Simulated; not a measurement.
Ga2SeS

Input file:

```
crystal:
  lattice:
    - [-3.6578411923, 0.0, 0.0]
    - [-1.8289205962, -3.1677833955, 0.0]
    - [-1.4631364769, 0.0, 16.2097551096]
  atoms:
    - { symbol: Ga, position: [0.0058105309, 0.3333333333, 0.818807006] }
    - { symbol: Ga, position: [0.5941894691, 0.6666666667, 0.181192994] }
    - { symbol: Ga, position: [0.5341177157, 0.6666666667, 0.3313723775] }
    - { symbol: Ga, position: [0.0658822843, 0.3333333333, 0.6686276225] }
    - { symbol: Se, position: [0.3092078036, 0.6666666667, 0.8936471576] }
    - { symbol: Se, position: [0.2907921964, 0.3333333333, 0.1063528424] }
    - { symbol: S, position: [0.1750332806, 0.3333333333, 0.3957501319] }
    - { symbol: S, position: [0.4249667194, 0.6666666667, 0.6042498681] }
basis:
  ecutwfc: 420
kpoints:
  mp_grid: { grid: [8, 8, 2] }
hamiltonian:
  xc: pbesol
scf:
  occupations: { method: gaussian, width: 0.05 }
output:
  forces: true
  stress: true
  eigenvalues: true
  write_density: true
  write_potential: true
  elf: true
  volumetric_format: npy
```

Launched as:

```sh
dft run input.yaml --threads 2 --pin off --max-ram 5120MiB --backend cpu --events-out ev --progress --plain --runs-dir out
```

Below, planes, directions and counts refer to the conventional cell (a = 3.66 Å, b = 3.66 Å, c = 16.28 Å, α = 87.42°, β = 84.84°, γ = 60.00°).

Space group P-1; a cell that goes back to a database of computed crystals (as listed there, or changed since), not necessarily the ambient phase.

Theory: DFT PBEsol, scalar-relativistic, plane waves, PAW.

Question: What will maps of the valence pseudo-density and electron localisation function show?

Answer: Ga–Ga (2.43 Å): ρ at the midpoint is about 0.45 e/Å³; the ELF peaks at about 0.70 between the atoms.

Question: Metal or insulator at this level of theory?

Answer: It is gapped, with a Kohn–Sham gap of 1.4 eV at the computed k-points, an upper bound to the gap of this method.

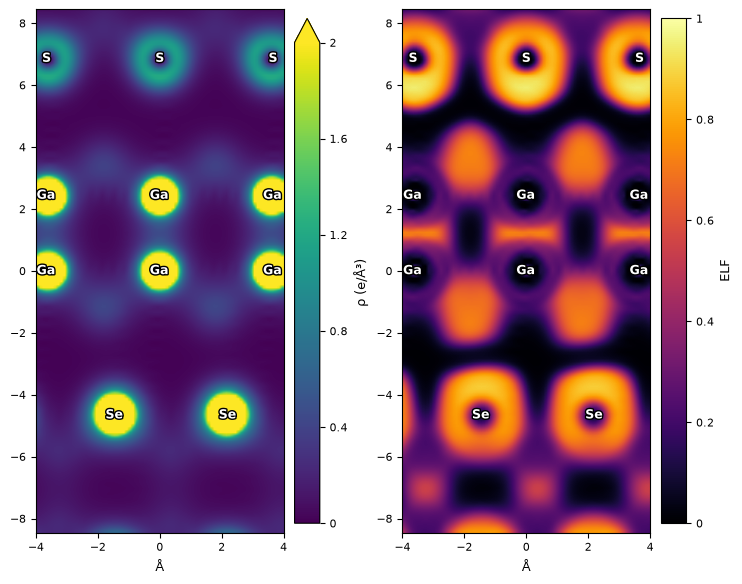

Computed valence pseudo-density and electron localisation function on the (010) plane of the conventional cell, in this order. 

Core electrons are frozen (PAW), and the valence fields are smoothed inside the atomic spheres.

The PBEsol single point behind this (8 atoms in its input) needed 27 s on 2 threads of Arm Neoverse V1, with a peak memory of 0.79 GiB. The host was shared, and the program was a development build.
